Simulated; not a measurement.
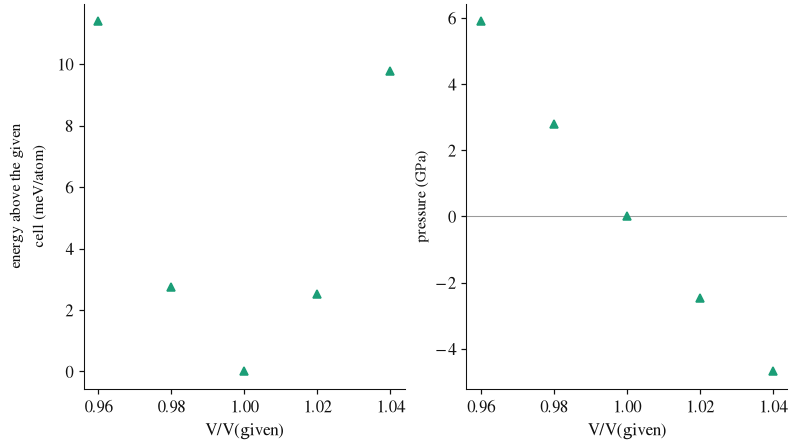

Calculation: plane-wave density functional theory, PAW datasets, Gaussian smearing 0.05 eV: equation of state, the given zero-pressure cell scaled in volume with shape and atoms relaxed (as far as symmetry leaves them free). Level: PBE with D3(BJ), collinear spin. The state reached is without moments.

```
                setting   value
exact exchange fraction       0
          fraction rule   fixed
     exchange screening   0 1/Å
            wave cutoff  420 eV
                 k mesh   6×4×6
```

Cell as given: a = 4.744 Å, b = 5.719 Å, c = 3.559 Å, α = 90.00°, β = 90.00°, γ = 90.00°; 6 atoms.

Figure. Energy above the given cell and pressure against V/V(given) for FeSe₂, space group Pnnm (No. 58).

V(given) is 16.09 Å³/atom.

The energy above the given cell is 11.39 meV/atom at V/V(given) 0.96 and 9.77 meV/atom at 1.04; the lowest computed point is at V/V(given) 1.00 (0.00 meV/atom), and no other minimum shows. The pressure falls from 5.90 GPa at V/V(given) 0.96 to −4.69 GPa at 1.04, and changes sign near 1.00. The bulk modulus is 131 GPa. The bulk modulus pressure slope is 4.72. The gap on the k mesh is 0.388 eV.

Note: a gap on the mesh alone may be smaller or close between its points; in some of the runs the starting moments died away.

Run times: 5 of the runs behind this (inputs of 6 atoms) needed 41 to 62 s of wall time each (median 52 s), on 4 threads of Arm Neoverse V1. Launch command: `dft run input.yaml --threads 4 --pin off --max-ram 8192MiB --backend cpu --events-out ev --progress --plain --runs-dir out`. The hosts were shared, so the times are rough. The program was a development build.
